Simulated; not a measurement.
# Energy of AlGaAs2 along a shift of atoms along one path

System: AlGaAs2 (Cm, 4 atoms in the cell).
Method: DFT r2SCAN, scalar-relativistic, plane waves, PAW, no spin polarisation.

The 9 runs differ only in the geometry, by a shift of atoms along one path in a fixed cell. The shift s is measured from run 5: Al1 moves along the Cartesian direction (0.00, −0.94, −0.33). The structure derives from a Materials Project entry.

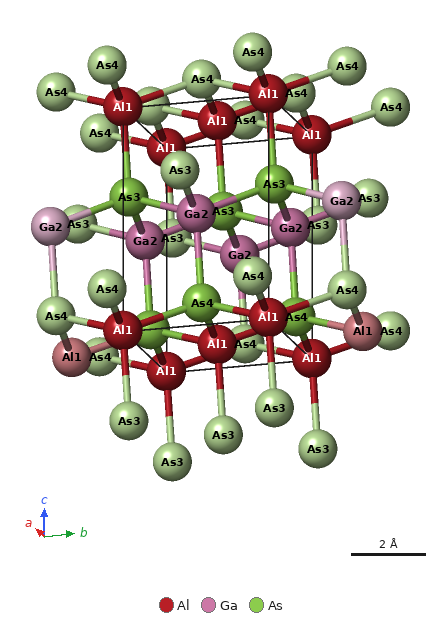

Figure 1. The structure of run 5 (ball-and-stick view of the cell 2 times as large as that of the calculation, set on its symmetry axes, seen at an oblique angle; neighbours outside the cell are drawn fainter; atoms are numbered from 1 in the order of the input). An atom can appear more than once, as a periodic image.

### Input of run 5
```yaml
crystal:
  lattice:
    - [2.0056614335, 1.1579691685, 6.5458783057]
    - [-2.0056614335, 1.1579691685, 6.5458783057]
    - [0.0, -2.3159383371, 6.5458783057]
  atoms:
    - { symbol: Al, position: [0.9883085214, 0.9883085214, 1.0188843982] }
    - { symbol: Ga, position: [0.50012895, 0.50012895, 0.50012895] }
    - { symbol: As, position: [0.12484424, 0.12484424, 0.12484424] }
    - { symbol: As, position: [0.62526893, 0.62526893, 0.62526893] }
basis:
  ecutwfc: 500
kpoints:
  mp_grid: { grid: [12, 12, 12] }
hamiltonian:
  xc: r2scan
scf:
  occupations: { method: gaussian, width: 0.05 }
output:
  forces: true
  stress: true
  eigenvalues: true
```

Command:
```bash
dft run input.yaml --threads 2 --pin off --max-ram 5120MiB --backend cpu --events-out ev --progress --plain --runs-dir out
```

Lattice vectors (Å) and fractional positions of run 5:
```
   2.005661    1.157969    6.545878
  -2.005661    1.157969    6.545878
   0.000000   -2.315938    6.545878
Al  0.988309  0.988309  1.018884
Ga  0.500129  0.500129  0.500129
As  0.124844  0.124844  0.124844
As  0.625269  0.625269  0.625269
```

Run 8 differs from it as follows:
```diff
-    - { symbol: Al, position: [0.9883085214, 0.9883085214, 1.0188843982] }
+    - { symbol: Al, position: [0.959682625, 0.959682625, 1.0666981937] }
```

### Results, with one run withheld

| run | shift s of Al1 (Å) | free energy per atom, from the lowest run given (meV) | pressure (GPa) | gap on the mesh (eV) | force along the path (eV/Å) |
| --- | --- | --- | --- | --- | --- |
| 1 | −0.3750 | 73.74 | 0.98 | 0.66 | 1.776 |
| 2 | −0.3000 | 42.61 | 0.64 | 0.86 | 1.527 |
| 3 | −0.2250 | 17.24 | 0.35 | 1.04 | 1.158 |
| 4 | −0.1500 | 0.00 | 0.15 | 1.21 | 0.657 |
| 5 | 0.0000 | 0.81 | 0.17 | 1.31 | −0.813 |
| 6 | 0.0750 | 25.23 | 0.48 | 1.27 | −1.827 |
| 7 | 0.1500 | 70.75 | 1.07 | 1.23 | −3.071 |
| 8 | 0.1875 | ? | ? | ? | ? |
| 9 | 0.2250 | 142.12 | 2.01 | 1.19 | −4.593 |

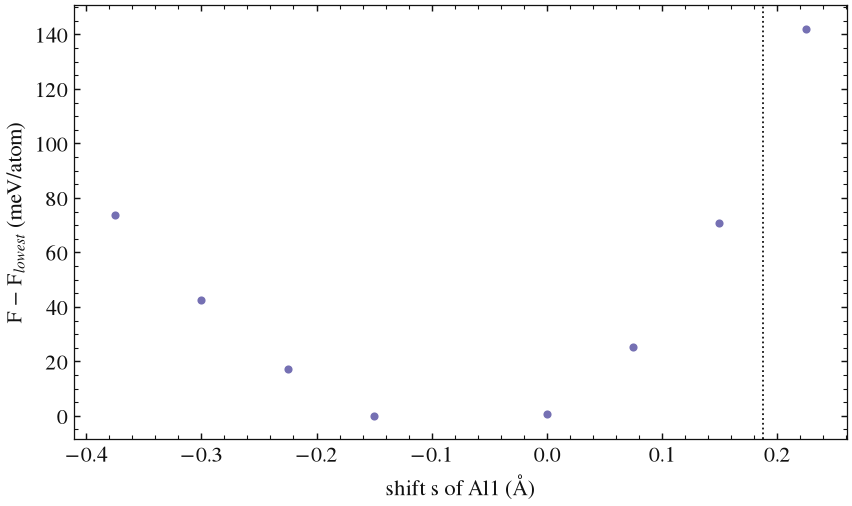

Figure 2. Free energy per atom of the runs given; the dotted line marks run 8.

Estimate the energy of run 8 from the others.

A cubic polynomial in the coordinate, fitted to the 8 runs given, misses them by at most 0.72 meV per atom. With x = s + 0.0750, it reads F = −7.2439 − 2.7011 x + 1275.4 x² + 1295.3 x³ (meV per atom). At run 8 it gives 103.36 meV per atom, and the run itself gives 102.87. The slope of the fit gives a force −dF/ds of −3.739 eV/Å along the path (summed over the atoms that move), and the printed forces give −3.793 eV/Å. The fit has its minimum at s = −0.0739 Å. The gap on the mesh lies between 0.66 eV (run 1) and 1.31 eV (run 5); run 8 has 1.21 eV. These are gaps of this functional on this mesh, which can miss the band edges; they aren't the measured gap.

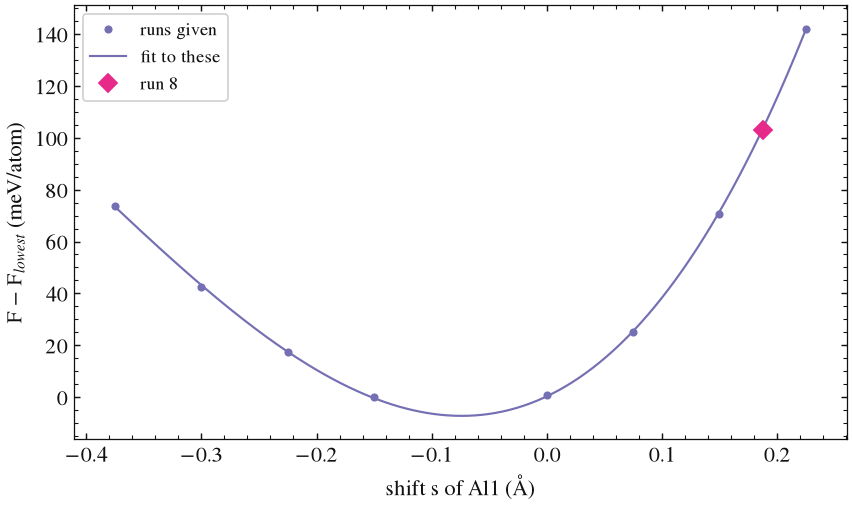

Figure 3. The fit and the withheld run.

### Output, shortened to warnings, some set-up lines, iterations and results (run 8)
```
Basis set: ecut = 500 eV, 2309 PW (Γ), FFT grids on a1−a3, a2−a3, a3, exchange–correlation on 120×120×216 points (64 copies of the dense FFT grid, shifted against one another)
Symmetry: 2 space group operations
k-points: 476 of 1728 (time reversal used)
Initial density: superposition of atomic densities (neutral atoms: chi_scale 0, normalization atom), corrected by the library's trained network
[...]
SCF iter   1: F=—  HF=-14061.526746 eV  |F-HF|=—  |Δ(HF+E_count)|=         —  Δρ=6.14e-3  dr2=2.63e-2  dr2_τ=1.43e-2  ethr=1.77e-3  ⟨swp⟩=6.3  Hψ=58905  notcnv=0
SCF iter   2: F=—  HF=-14061.553417 eV  |F-HF|=—  |Δ(HF+E_count)|=   2.67e-2  Δρ=2.08e-3  dr2=5.17e-3  dr2_τ=6.22e-5  ethr=5.72e-5  ⟨swp⟩=2.0  Hψ=30004  notcnv=0  defer=476
SCF iter   3: F=—  HF=-14061.552533 eV  |F-HF|=—  |Δ(HF+E_count)|=   8.84e-4  Δρ=1.53e-3  dr2=1.92e-3  dr2_τ=1.43e-5  ethr=1.12e-5  ⟨swp⟩=2.0  Hψ=16900  notcnv=0
SCF iter   4: F=—  HF=-14061.552375 eV  |F-HF|=—  |Δ(HF+E_count)|=   1.58e-4  Δρ=2.62e-4  dr2=5.38e-5  dr2_τ=1.88e-6  ethr=4.18e-6  ⟨swp⟩=3.0  Hψ=22387  notcnv=0
SCF iter   5: F=—  HF=-14061.552363 eV  |F-HF|=—  |Δ(HF+E_count)|=   1.16e-5  Δρ=1.34e-4  dr2=1.52e-5  dr2_τ=2.68e-7  ethr=1.17e-7  ⟨swp⟩=2.0  Hψ=23800  notcnv=0
SCF iter   6: F=—  HF=-14061.552369 eV  |F-HF|=—  |Δ(HF+E_count)|=   5.40e-6  Δρ=3.90e-5  dr2=2.40e-6  dr2_τ=2.35e-8  ethr=3.31e-8  ⟨swp⟩=2.1  Hψ=16647  notcnv=0
SCF iter   7: F=—  HF=-14061.552369 eV  |F-HF|=—  |Δ(HF+E_count)|=   6.10e-7  Δρ=1.16e-5  dr2=2.07e-7  dr2_τ=1.04e-9  ethr=5.22e-9  ⟨swp⟩=2.0  Hψ=16486  notcnv=0
SCF iter   8: F=-14061.552369 eV  HF=-14061.552369 eV  |F-HF|=1.88e-8  |Δ(HF+E_count)|=   6.19e-8  Δρ=3.10e-6  dr2=1.30e-8  dr2_τ=2.39e-10  ethr=2.17e-10  ⟨swp⟩=5.3  Hψ=55913 …
SCF 1 converged in 8 iterations: F = -14061.552369 eV  dr2 = 1.30e-8
SCF converged after 8 iterations
Free energy (F): -14061.552369 eV
Harris-Foulkes:  -14061.552369 eV  (|F-HF|=1.88e-8)
Internal energy: -14061.552369 eV  (E = F + TS)
E sigma→0 (E₀):  -14061.552369 eV
Fermi energy:    7.753780 eV
--- Per-component energies (eV) ---
  E_band       = -618.442610
  E_kinetic    = 345.788268
  E_local      = -6407.483788  (includes V_loc(G=0)·N_el)
  E_nonlocal   = -902.881836
  E_hartree    = 3291.257701
  E_xc         = -247.921699
  E_vxc        = -259.723249  (∫ρ·V_xc dr)
  E_paw        = -6173.306418  (= ΣΔE_a)
  E_vpaw       = 10.267415  (= ΣTr[D̂ρ^β])
  E_aug_tail   = -0.000051  (compensation charges beyond the density's cutoff)
  E_vtau       = 13.074964  (kinetic-family band-sum trace: ∫τ·v_τ [+ j·A + Jᵃ·Aᵃ] dr)
  E_ewald      = -3963.376553
  E_core_change = -3.627993  (= ΣΔE_core)
  E_smearing   = -0.000000  (= −TS)
  E_closure    = 0.000000  (closes the sum)
  Σ components = -14061.552369   (vs F -14061.552369, Δ=0.00e0)
--- Forces (eV/Å), atoms counted from 1 ---
  atom   1  Al     0.00000000     3.53430217     1.38521028
  atom   2  Ga    -0.00000000     0.06627675    -0.14239958
  atom   3  As    -0.00000000    -0.20078675    -0.45476284
  atom   4  As    -0.00000000    -3.39979099    -0.78803988
  max |Σ_I F_I| component: 7.99e-6 eV/Å
--- Stress (GPa, compression-positive) ---
       -1.804939       0.000000       0.000000
        0.000000       6.784695       2.914489
        0.000000       2.914456      -0.498571
  P = ⅓ Tr σ = 1.4937 GPa (14.937 kbar)
```

Run times: 9 timed runs behind this (r2SCAN single point; inputs of 4 atoms) took 2 to 2.1 min of wall time each (median 2 min), on 2 threads of Arm Neoverse V1. The hosts were shared with other jobs. The program was a development build.
